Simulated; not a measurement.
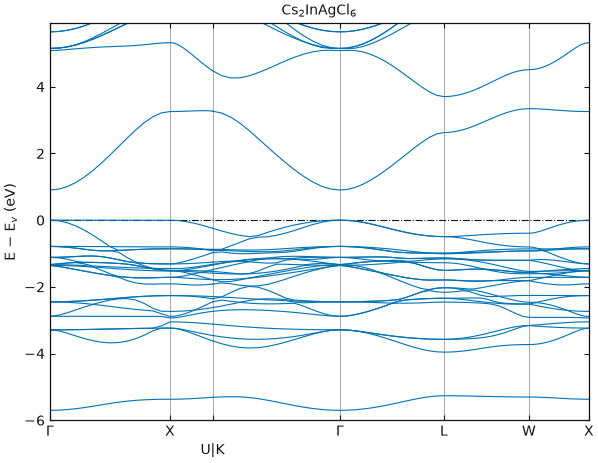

Band structure. Energies are counted from the top of the valence band.

Which Bravais lattice do the labels of the path belong to?

A face-centred cubic lattice: the path Γ–X–U|K–Γ–L–W–X runs through the special points of its Brillouin zone.

Calculation on Cs₂InAgCl₆, space group Fm-3m (No. 225), 10 atoms in the cell; a = 7.54 Å, b = 7.54 Å, c = 7.54 Å, α = 60.00°, β = 60.00°, γ = 60.00°.

DFT PBEsol, scalar-relativistic, plane waves, PAW, no spin polarisation, 6×6×6 k mesh, 420 eV cutoff.

Read off the fundamental gap and say whether it is direct.

A semiconductor. The gap along this path is 0.90 eV and direct: both edges lie at Γ.

How many bands meet at the valence-band top?

Two bands meet at the valence-band top at Γ: it is doubly degenerate (spin aside).

Time and hardware: a run of the PBEsol single point behind this (10 atoms in its input) took 90 s on 2 threads of Arm Neoverse V1, with a peak memory of 1.3 GiB. The host was shared, and the program was a development build.
